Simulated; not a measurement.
Nudged elastic band of Bi$_{8}$Te$_{3}$Se$_{8}$ (part 1 of 3)

- system: Bi$_{8}$Te$_{3}$Se$_{8}$ (defect cell, 19 atoms in the cell)
- method: DFT with PBE, PAW plane waves, no spin polarisation

The structure derives from an entry of the Crystallography Open Database.

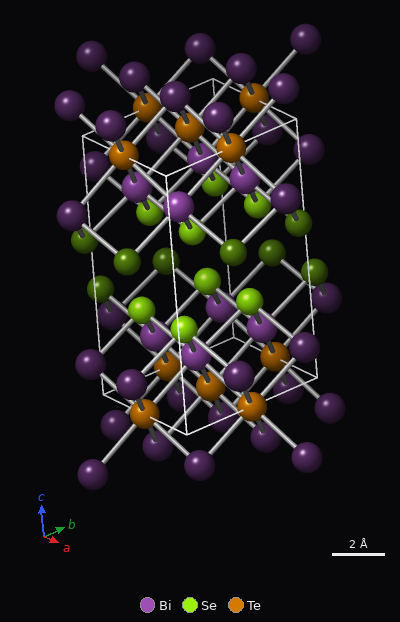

*The input geometry (ball-and-stick view of the cell of the calculation, seen slightly off an axis; neighbours outside the cell are drawn fainter).*

Key numbers:

| quantity | value |
| --- | --- |
| outcome | converged |
| barrier, forward | 1.269 eV |
| barrier, backward | 1.269 eV |
| electrons treated | 296 |
| hardware | 4 threads of AMD EPYC (Zen 5), 64 GiB of memory available, shared host |
| wall time | 3.7 min (CPU time 12 min) |
| peak memory | 4.1 GiB |

Spin–orbit coupling is left out, which matters for Bi. The order of the saddle point was not checked.

The input:
```yaml
crystal:
  lattice:
    - [8.41395667, -5.8e-07, -1.4e-07]
    - [-4.20697784, 7.28670051, 7.0e-08]
    - [-2.10348892, 1.21445018, 9.76799604]
  atoms:
    - { symbol: Bi, position: [0.20202711, 0.3017351, 0.19176405] }
    - { symbol: Bi, position: [0.29984677, 0.19589596, 0.80505894] }
    - { symbol: Se, position: [0.10216931, 0.39277603, 0.63368532] }
    - { symbol: Se, position: [0.38844075, 0.10438237, 0.36342235] }
    - { symbol: Bi, position: [0.19973094, 0.80607148, 0.19041811] }
    - { symbol: Bi, position: [0.29882252, 0.6987654, 0.80425469] }
    - { symbol: Se, position: [0.10336696, 0.89286839, 0.63670739] }
    - { symbol: Se, position: [0.39422203, 0.60380878, 0.36537556] }
    - { symbol: Te, position: [0.00073463, 0.49986934, -0.00160775] }
    - { symbol: Bi, position: [0.69603576, 0.29742055, 0.1945501] }
    - { symbol: Bi, position: [0.79804189, 0.19688359, 0.80663146] }
    - { symbol: Se, position: [0.60809713, 0.3957681, 0.6371986] }
    - { symbol: Se, position: [0.89539248, 0.10549492, 0.36809216] }
    - { symbol: Te, position: [0.49686431, -0.00034397, 0.00254756] }
    - { symbol: Bi, position: [0.69905567, 0.80116144, 0.19193984] }
    - { symbol: Bi, position: [0.80599354, 0.70014643, 0.80599236] }
    - { symbol: Se, position: [0.60805225, 0.89464289, 0.63080376] }
    - { symbol: Se, position: [0.89760991, 0.60633371, 0.36517293] }
    - { symbol: Te, position: [0.50533358, 0.50042228, -0.00026371] }
kpoints:
  mp_grid: { grid: [2, 2, 2] }
magnetization:
  spin_polarized: false
scf:
  occupations: { method: fermi_dirac, width: 0.05 }
hamiltonian:
  pseudopotentials: { kind: paw }
  xc: pbe
basis:
  ecutwfc: 420
neb:
  images: 3
  relax_end_points: true
  climbing: true
  f_tol: 0.1
  max_iterations: 40
  order_check: false
  final_atoms:
    - { symbol: Bi, position: [0.20202711, 0.3017351, 0.19176405] }
    - { symbol: Bi, position: [0.29984677, 0.19589596, 0.80505894] }
    - { symbol: Se, position: [0.10216931, 0.39277603, 0.63368532] }
    - { symbol: Se, position: [0.38844075, 0.10438237, 0.36342235] }
    - { symbol: Bi, position: [0.19973094, 0.80607148, 0.19041811] }
    - { symbol: Bi, position: [0.29882252, 0.6987654, 0.80425469] }
    - { symbol: Se, position: [0.10336696, 0.89286839, 0.63670739] }
    - { symbol: Se, position: [0.39422203, 0.60380878, 0.36537556] }
    - { symbol: Te, position: [0.00073463, 0.49986934, -0.00160775] }
    - { symbol: Bi, position: [0.69603576, 0.29742055, 0.1945501] }
    - { symbol: Bi, position: [0.79804189, 0.19688359, 0.80663146] }
    - { symbol: Se, position: [0.60809713, 0.3957681, 0.6371986] }
    - { symbol: Se, position: [0.89539248, 0.10549492, 0.36809216] }
    - { symbol: Te, position: [0.99715328, 0.00110738, 0.00162003] }
    - { symbol: Bi, position: [0.69905567, 0.80116144, 0.19193984] }
    - { symbol: Bi, position: [0.80599354, 0.70014643, 0.80599236] }
    - { symbol: Se, position: [0.60805225, 0.89464289, 0.63080376] }
    - { symbol: Se, position: [0.89760991, 0.60633371, 0.36517293] }
    - { symbol: Te, position: [0.50533358, 0.50042228, -0.00026371] }
```

Launched with:
```bash
dft run input.yaml --threads 4 --pin off --max-ram 8192MiB --backend cpu --events-out ev --progress --plain --runs-dir out
```

Output:
```
Warning: neb: disabling space-group detection — the band's intermediate images generally break the endpoint symmetry, so no spatial operation reduces the k-mesh or symmetrises the density, except that a semilocal band can use its path's symmetry ahead of convergence; time reversal is kept, so that k and −k are solved as one point where they differ and the mesh holds both, and exact exchange and, on two spinor components, a DFT+U term hold to it where the run has them: on two components no moment then forms, and a state that bears one, which a typed moment (crystal.atoms[].spin; refused beside efield: under a hybrid functional) reaches, can lie lower, under hf by electronvolts; crystal.symmetry.detect: false (a key that needs symmetry detection or time reversal refuses this as the deck is read) with time_reversal: false beside it drops time reversal too
Engine: dft, x86_64-unknown-linux-gnu
Pseudopotentials: kind: paw
Pseudopotential: Bi, paw, valence charge 15, recommended cutoff 420 eV (normal), Bi.paw
Pseudopotential: Se, paw, valence charge 16, recommended cutoff 420 eV (normal), Se.paw
Pseudopotential: Te, paw, valence charge 16, recommended cutoff 420 eV (normal), Te.paw
Functional definition: PBE
  parameter kappa = 0.804
  parameter beta = 0.06672455060314922
  exchange = pbe_x(kappa = kappa, mu = beta*pi^2/3)
  correlation = pbe_c(beta = beta)
parallel-image band execution: 3 concurrent image workers
NEB image 0
Crystal: 19 atoms, lattice volume = 598.876 Å³
Basis set: ecut = 420 eV, 11671 PW (Γ), exchange–correlation on 120×120×144 points (8 copies of the dense FFT grid, shifted against one another)
Bands: 178, of which v1, the nominal top of the filled ones, is band 148 counted from 1 (147 counted from 0)
Symmetry: 1 space group operations
k-points: 8
Non-local potential: Bi, projectors of the file, l = 0: 2, l = 1: 2, l = 2: 2, l = 3: 2
Non-local potential: Se, projectors of the file, l = 0: 2, l = 1: 2, l = 2: 3, l = 3: 1
Non-local potential: Te, projectors of the file, l = 0: 2, l = 1: 2, l = 2: 2, l = 3: 2
PAW form: soft (Blöchl's): semilocal exchange-correlation on the pseudo side does not see the compensation charge
PAW one-centre angular grid: Bi, 590 points (default); XC on 64 Gauss nodes
PAW one-centre angular grid: Se, 590 points (default); XC on 64 Gauss nodes
PAW one-centre angular grid: Te, 590 points (default); XC on 64 Gauss nodes
Initial density: superposition of atomic densities (neutral atoms: chi_scale 0, normalization atom), corrected by the library's trained network
Initial wavefunctions: pseudopotential atomic-orbital guess
Functional: x = pbe(κ = 0.804, μ = 0.2195149727645171), c = pbe(β = 0.06672455060314922)
SCF iter   1: F=—  HF=-163868.044222 eV  |F-HF|=—  |Δ(HF+E_count)|=         —  Δρ=2.14e-3  dr2=1.55e-1  ethr=1.77e-3  ⟨swp⟩=6.2  Hψ=5406  notcnv=0  defer=26
preconditioner: auto → Resta (q_TF=auto, 2.426 Å⁻¹)  ε∞=4.1  [insulator: Δε(μ)=0.247 eV  Ē_g=8.837 eV  σ=0.050 eV  W_gap=0.84  n_scr=144 (ndim 8)  ℏωp=15.6 eV  f_vac=0.044  D(μ)=0.93/eV (n_scr^D=0)  ε∞_Penn≈4.1]
SCF iter   2: F=—  HF=-163868.013122 eV  |F-HF|=—  |Δ(HF+E_count)|=   3.11e-2  Δρ=1.34e-3  dr2=3.45e-2  ethr=5.23e-5  ⟨swp⟩=2.9  Hψ=2421  notcnv=0  defer=112
SCF iter   3: F=—  HF=-163868.008390 eV  |F-HF|=—  |Δ(HF+E_count)|=   4.73e-3  Δρ=6.74e-4  dr2=1.52e-2  ethr=1.16e-5  ⟨swp⟩=2.0  Hψ=1536  notcnv=0  defer=112
SCF iter   4: F=—  HF=-163868.006499 eV  |F-HF|=—  |Δ(HF+E_count)|=   1.89e-3  Δρ=3.02e-4  dr2=1.71e-3  ethr=5.12e-6  ⟨swp⟩=2.0  Hψ=1585  notcnv=0  defer=112
SCF iter   5: F=—  HF=-163868.006348 eV  |F-HF|=—  |Δ(HF+E_count)|=   1.51e-4  Δρ=1.32e-4  dr2=2.40e-4  ethr=5.78e-7  ⟨swp⟩=2.0  Hψ=2488  notcnv=0  defer=112
SCF iter   6: F=—  HF=-163868.006354 eV  |F-HF|=—  |Δ(HF+E_count)|=   6.27e-6  Δρ=6.18e-5  dr2=4.80e-5  ethr=8.12e-8  ⟨swp⟩=2.0  Hψ=2493  notcnv=0  defer=112
SCF iter   7: F=—  HF=-163868.006080 eV  |F-HF|=—  |Δ(HF+E_count)|=   2.74e-4  Δρ=2.32e-5  dr2=5.28e-6  ethr=1.62e-8  ⟨swp⟩=2.0  Hψ=2520  notcnv=0  defer=116
SCF iter   8: F=—  HF=-163868.006082 eV  |F-HF|=—  |Δ(HF+E_count)|=   2.52e-6  Δρ=8.78e-6  dr2=1.23e-6  ethr=1.78e-9  ⟨swp⟩=2.0  Hψ=2491  notcnv=0  defer=116
SCF iter   9: F=—  HF=-163868.006082 eV  |F-HF|=—  |Δ(HF+E_count)|=   4.62e-8  Δρ=4.16e-6  dr2=2.62e-7  ethr=4.17e-10  ⟨swp⟩=2.0  Hψ=2490  notcnv=0  defer=116
SCF iter  10: F=-163868.006082 eV  HF=-163868.006082 eV  |F-HF|=2.34e-8  |Δ(HF+E_count)|=   5.65e-8  Δρ=1.83e-6  dr2=5.16e-8  ethr=3.38e-11  ⟨swp⟩=4.0  Hψ=4995  notcnv=0
SCF 1 converged in 10 iterations: F = -163868.006082 eV  dr2 = 5.16e-8
  greatest PAW one-centre occupation: 1.000 electrons in one spin orbital (limit 2), on the Se atom at site 6 (counted from 0), in its partial waves of l = 2
NSCF: frozen V_eff on 8 k-points
NEB image 4
SCF iter   1: F=—  HF=-163868.046366 eV  |F-HF|=—  |Δ(HF+E_count)|=         —  Δρ=2.10e-3  dr2=1.51e-1  ethr=1.77e-3  ⟨swp⟩=6.1  Hψ=5399  notcnv=0  defer=25
preconditioner: auto → Resta (q_TF=auto, 2.426 Å⁻¹)  ε∞=4.1  [insulator: Δε(μ)=0.205 eV  Ē_g=8.837 eV  σ=0.050 eV  W_gap=0.77  n_scr=144 (ndim 8)  ℏωp=15.6 eV  f_vac=0.044  D(μ)=1.24/eV (n_scr^D=0)  ε∞_Penn≈4.1]
SCF iter   2: F=—  HF=-163868.016298 eV  |F-HF|=—  |Δ(HF+E_count)|=   3.01e-2  Δρ=1.32e-3  dr2=3.25e-2  ethr=5.10e-5  ⟨swp⟩=2.9  Hψ=2423  notcnv=0  defer=112
SCF iter   3: F=—  HF=-163868.011998 eV  |F-HF|=—  |Δ(HF+E_count)|=   4.30e-3  Δρ=6.63e-4  dr2=1.41e-2  ethr=1.10e-5  ⟨swp⟩=2.0  Hψ=1525  notcnv=0  defer=112
SCF iter   4: F=—  HF=-163868.010288 eV  |F-HF|=—  |Δ(HF+E_count)|=   1.71e-3  Δρ=2.99e-4  dr2=1.71e-3  ethr=4.77e-6  ⟨swp⟩=2.0  Hψ=1603  notcnv=0  defer=112
SCF iter   5: F=—  HF=-163868.010124 eV  |F-HF|=—  |Δ(HF+E_count)|=   1.64e-4  Δρ=1.31e-4  dr2=2.37e-4  ethr=5.76e-7  ⟨swp⟩=2.0  Hψ=2487  notcnv=0  defer=112
SCF iter   6: F=—  HF=-163868.010132 eV  |F-HF|=—  |Δ(HF+E_count)|=   7.79e-6  Δρ=6.17e-5  dr2=4.98e-5  ethr=8.02e-8  ⟨swp⟩=2.0  Hψ=2492  notcnv=0  defer=112
SCF iter   7: F=—  HF=-163868.009853 eV  |F-HF|=—  |Δ(HF+E_count)|=   2.79e-4  Δρ=2.31e-5  dr2=5.15e-6  ethr=1.68e-8  ⟨swp⟩=2.0  Hψ=2503  notcnv=0  defer=115
SCF iter   8: F=—  HF=-163868.009855 eV  |F-HF|=—  |Δ(HF+E_count)|=   2.55e-6  Δρ=9.57e-6  dr2=1.66e-6  ethr=1.74e-9  ⟨swp⟩=2.0  Hψ=2507  notcnv=0  defer=117
SCF iter   9: F=—  HF=-163868.009855 eV  |F-HF|=—  |Δ(HF+E_count)|=   2.74e-8  Δρ=4.37e-6  dr2=2.88e-7  ethr=5.60e-10  ⟨swp⟩=2.0  Hψ=2489  notcnv=0  defer=117
SCF iter  10: F=-163868.009855 eV  HF=-163868.009855 eV  |F-HF|=9.98e-9  |Δ(HF+E_count)|=   5.69e-8  Δρ=1.84e-6  dr2=4.46e-8  ethr=3.38e-11  ⟨swp⟩=4.0  Hψ=4969  notcnv=0
SCF 2 converged in 10 iterations: F = -163868.009855 eV  dr2 = 4.46e-8
[... from here on the iterations of each SCF are left out, up to the last one ...]
NSCF: frozen V_eff on 8 k-points
NEB end point (image 0): max|allowed force component| = 1.944e0 eV/Å (the criterion of neb.relax_end_points is 2.000e-2)
NEB end point (image 4): max|allowed force component| = 1.926e0 eV/Å (the criterion of neb.relax_end_points is 2.000e-2)
NEB image 0, for its relaxation
Initial density: handed on by an earlier stage of this run
Initial wavefunctions: those handed on with the density
preconditioner: auto → Resta (q_TF=auto, 2.426 Å⁻¹)  ε∞=4.1  [insulator: Δε(μ)=0.231 eV  Ē_g=8.850 eV  σ=0.050 eV  W_gap=0.82  n_scr=144 (ndim 8)  ℏωp=15.6 eV  f_vac=0.038  D(μ)=1.14/eV (n_scr^D=0)  ε∞_Penn≈4.1]
SCF 3 converged in 2 iterations: F = -163868.006082 eV  dr2 = 1.50e-8
NEB image 0, for its relaxation
preconditioner: auto → LDOS  [metal: Δε(μ)=0.064 eV  Ē_g=8.975 eV  σ=0.050 eV  W_gap=0.31  n_scr=144 (ndim 8)  ℏωp=15.6 eV  f_vac=0.039  D(μ)=3.51/eV (n_scr^D=14)  β→1.0]
SCF 4 converged in 11 iterations: F = -163869.154388 eV  dr2 = 4.38e-8
NEB image 0, for its relaxation
preconditioner: auto → LDOS  [metal: Δε(μ)=0.039 eV  Ē_g=8.891 eV  σ=0.050 eV  W_gap=0.19  n_scr=144 (ndim 8)  ℏωp=15.6 eV  f_vac=0.041  D(μ)=5.51/eV (n_scr^D=22)  β→1.0]
SCF 5 converged in 10 iterations: F = -163869.262436 eV  dr2 = 8.19e-8
NEB image 0, for its relaxation
preconditioner: auto → LDOS  [metal: Δε(μ)=0.072 eV  Ē_g=8.903 eV  σ=0.050 eV  W_gap=0.35  n_scr=144 (ndim 8)  ℏωp=15.6 eV  f_vac=0.043  D(μ)=5.60/eV (n_scr^D=22)  β→1.0]
SCF 6 converged in 9 iterations: F = -163869.269985 eV  dr2 = 2.26e-8
NEB image 0, for its relaxation
preconditioner: auto → LDOS  [metal: Δε(μ)=0.058 eV  Ē_g=8.907 eV  σ=0.050 eV  W_gap=0.28  n_scr=144 (ndim 8)  ℏωp=15.6 eV  f_vac=0.044  D(μ)=5.92/eV (n_scr^D=22)  β→1.0]
SCF 7 converged in 9 iterations: F = -163869.272224 eV  dr2 = 1.44e-8
NEB image 0, for its relaxation
preconditioner: auto → LDOS  [metal: Δε(μ)=0.057 eV  Ē_g=8.907 eV  σ=0.050 eV  W_gap=0.28  n_scr=144 (ndim 8)  ℏωp=15.6 eV  f_vac=0.044  D(μ)=5.96/eV (n_scr^D=22)  β→1.0]
SCF 8 converged in 7 iterations: F = -163869.272573 eV  dr2 = 3.26e-8
NEB image 0
preconditioner: auto → LDOS  [metal: Δε(μ)=0.057 eV  Ē_g=8.906 eV  σ=0.050 eV  W_gap=0.28  n_scr=144 (ndim 8)  ℏωp=15.6 eV  f_vac=0.044  D(μ)=5.96/eV (n_scr^D=22)  β→1.0]
SCF 9 converged in 2 iterations: F = -163869.272573 eV  dr2 = 5.37e-8
NSCF: frozen V_eff on 8 k-points
NEB end point (image 0): relaxed in 48 SCF iterations, 1.266491 eV lower, largest move of an atom 0.207 Å; not tested for a saddle point
NEB image 4, for its relaxation
preconditioner: auto → LDOS  [insulator: Δε(μ)=0.190 eV  Ē_g=8.849 eV  σ=0.050 eV  W_gap=0.74  n_scr=144 (ndim 8)  ℏωp=15.6 eV  f_vac=0.038  D(μ)=1.45/eV (n_scr^D=2)  ε∞_Penn≈4.1  β→1.0]
SCF 10 converged in 3 iterations: F = -163868.009855 eV  dr2 = 6.37e-8
NEB image 4, for its relaxation
preconditioner: auto → LDOS  [metal: Δε(μ)=0.059 eV  Ē_g=8.974 eV  σ=0.050 eV  W_gap=0.28  n_scr=144 (ndim 8)  ℏωp=15.6 eV  f_vac=0.040  D(μ)=3.74/eV (n_scr^D=14)  β→1.0]
SCF 11 converged in 11 iterations: F = -163869.144897 eV  dr2 = 4.67e-8
NEB image 4, for its relaxation
preconditioner: auto → LDOS  [metal: Δε(μ)=0.125 eV  Ē_g=8.938 eV  σ=0.050 eV  W_gap=0.44  n_scr=144 (ndim 8)  ℏωp=15.6 eV  f_vac=0.044  D(μ)=5.36/eV (n_scr^D=20)  β→1.0]
SCF 12 converged in 11 iterations: F = -163869.210825 eV  dr2 = 1.81e-8
NEB image 4, for its relaxation
preconditioner: auto → LDOS  [metal: Δε(μ)=0.071 eV  Ē_g=8.896 eV  σ=0.050 eV  W_gap=0.34  n_scr=144 (ndim 8)  ℏωp=15.6 eV  f_vac=0.043  D(μ)=5.73/eV (n_scr^D=22)  β→1.0]
SCF 13 converged in 10 iterations: F = -163869.269563 eV  dr2 = 2.65e-8
NEB image 4, for its relaxation
preconditioner: auto → LDOS  [metal: Δε(μ)=0.065 eV  Ē_g=8.906 eV  σ=0.050 eV  W_gap=0.32  n_scr=144 (ndim 8)  ℏωp=15.6 eV  f_vac=0.044  D(μ)=5.78/eV (n_scr^D=22)  β→1.0]
SCF 14 converged in 8 iterations: F = -163869.271950 eV  dr2 = 4.61e-8
NEB image 4, for its relaxation
preconditioner: auto → LDOS  [metal: Δε(μ)=0.059 eV  Ē_g=8.907 eV  σ=0.050 eV  W_gap=0.29  n_scr=144 (ndim 8)  ℏωp=15.6 eV  f_vac=0.044  D(μ)=5.92/eV (n_scr^D=22)  β→1.0]
SCF 15 converged in 8 iterations: F = -163869.272554 eV  dr2 = 3.16e-8
NEB image 4
preconditioner: auto → LDOS  [metal: Δε(μ)=0.060 eV  Ē_g=8.906 eV  σ=0.050 eV  W_gap=0.29  n_scr=144 (ndim 8)  ℏωp=15.6 eV  f_vac=0.044  D(μ)=5.93/eV (n_scr^D=22)  β→1.0]
SCF 16 converged in 3 iterations: F = -163869.272554 eV  dr2 = 9.46e-9
NSCF: frozen V_eff on 8 k-points
NEB end point (image 4): relaxed in 51 SCF iterations, 1.262699 eV lower, largest move of an atom 0.213 Å; not tested for a saddle point
NEB image 1
preconditioner: auto → LDOS  [metal: Δε(μ)=0.025 eV  Ē_g=8.966 eV  σ=0.050 eV  W_gap=0.13  n_scr=144 (ndim 8)  ℏωp=15.6 eV  f_vac=0.049  D(μ)=5.93/eV (n_scr^D=22)  β→1.0]
SCF 17 converged in 11 iterations: F = -163866.859173 eV  dr2 = 4.42e-8
NEB image 2
preconditioner: auto → LDOS  [metal: Δε(μ)=0.017 eV  Ē_g=8.999 eV  σ=0.050 eV  W_gap=0.08  n_scr=144 (ndim 8)  ℏωp=15.6 eV  f_vac=0.053  D(μ)=5.03/eV (n_scr^D=20)  β→1.0]
SCF 18 converged in 9 iterations: F = -163862.937450 eV  dr2 = 5.18e-8
```
